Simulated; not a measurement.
# Si7PbO16 (cell with a defect): what the fields show

```xyz
24
Lattice="4.9817 4.9817 0.0000 4.9817 -4.9817 0.0000 0.0000 0.0000 -7.3354" Properties=species:S:1:pos:R:3 pbc="T T T"
Pb    2.4909    2.4909   -3.6677
Si    4.9817    0.0000   -0.2416
Si    2.4909   -2.4909   -3.6677
Si    0.0000    0.0000   -7.0938
Si    2.3148   -0.0359   -1.7240
Si    4.9458   -2.3148   -5.6115
Si    7.6487    0.0359   -1.7240
Si    5.0177    2.3148   -5.6115
O     2.7589   -1.2129   -2.7293
O     5.5214   -3.7147   -6.2231
O     8.4596   -1.1511   -2.4885
O     5.5553    1.2634   -6.7267
O     3.7147    0.5397   -1.1123
O     6.1329   -1.5039   -4.8470
O     8.7001    0.5736   -0.6087
O     6.1947    2.7589   -4.6061
O     1.2634   -0.5736   -0.6087
O     3.7688   -2.7589   -4.6061
O     6.2488   -0.5397   -1.1123
O     3.8306    1.5039   -4.8470
O     1.5039    1.1511   -2.4885
O     4.4082   -1.2634   -6.7267
O     7.2046    1.2129   -2.7293
O     4.4421    3.7147   -6.2231
```

Method: DFT PBEsol, scalar-relativistic, plane waves, PAW.

Core electrons are frozen (PAW), and the valence fields are smoothed inside the atomic spheres.

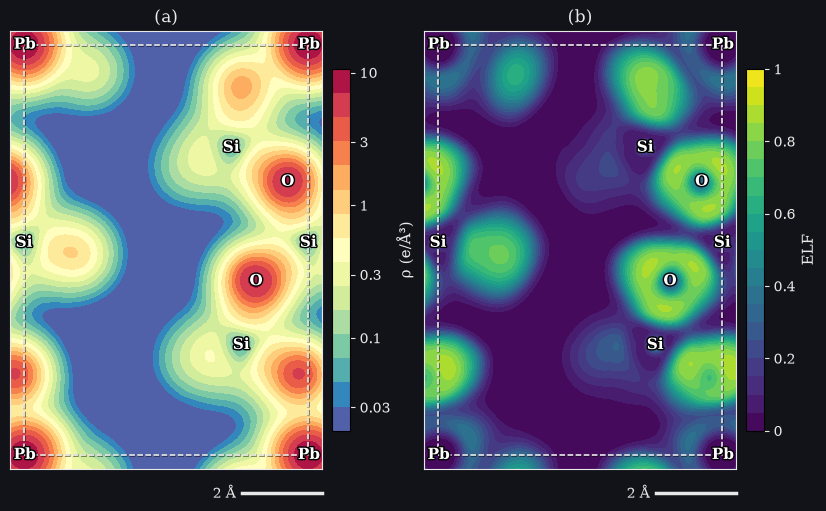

Figure 1. (a) valence pseudo-density; (b) electron localisation function on the (101) plane of the calculation cell.

Q: Read the bonding off the picture.

A: The section cuts through Pb, Si and O sites. Atoms just off the plane (O, 0.4 Å away) can leave unmarked features too. Si–O (1.63 Å): ρ is about 1.2 e/Å³ halfway; the ELF peaks at about 0.85 between the atoms; a shared but strongly polarised pair. Between the atoms the lowest density in this plane is 0.003 e/Å³. The ELF also peaks beside O, away from the bonds: lone-pair regions.

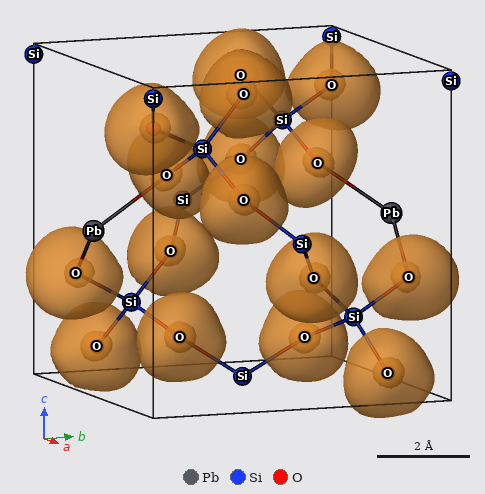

Figure 2. Isosurface of the electron localisation function at 0.65 (orange), seen slightly off an axis. Core shells and regions of very low density are left out. Sticks mark near contacts.

Q: Describe the localisation domains.

A: The ELF exceeds this value in 16 regions on O in which the atom's valence shell and bonds are merged, counted in one cell of 24 atoms. Any copies at cell faces, edges or corners count once. Along the contacts the grid gives the following. Si–O (1.61 Å): the ELF peaks at about 0.85 between the atoms: a short, strongly polar bond. Pb–O (2.04 Å): the ELF peaks at about 0.75 in the valence shell of O, 0.6 Å from its nucleus, and drops to about 0.25 between the two atoms.

Q: Metal or insulator at this level of theory?

A: It is gapped, with a Kohn–Sham gap of 3.0 eV at the computed k-points, an upper bound to the gap of this method.

The PBEsol relaxation behind this (24 atoms in its input) took 11 s on 8 threads of Arm Neoverse V2, with a peak memory of 0.53 GiB. Launch command: `dft run input.yaml --threads 8 --pin off --max-ram 16384MiB --backend cpu --events-out ev --progress --plain --runs-dir out`. The host was shared, so the time is rough. The program was a development build.
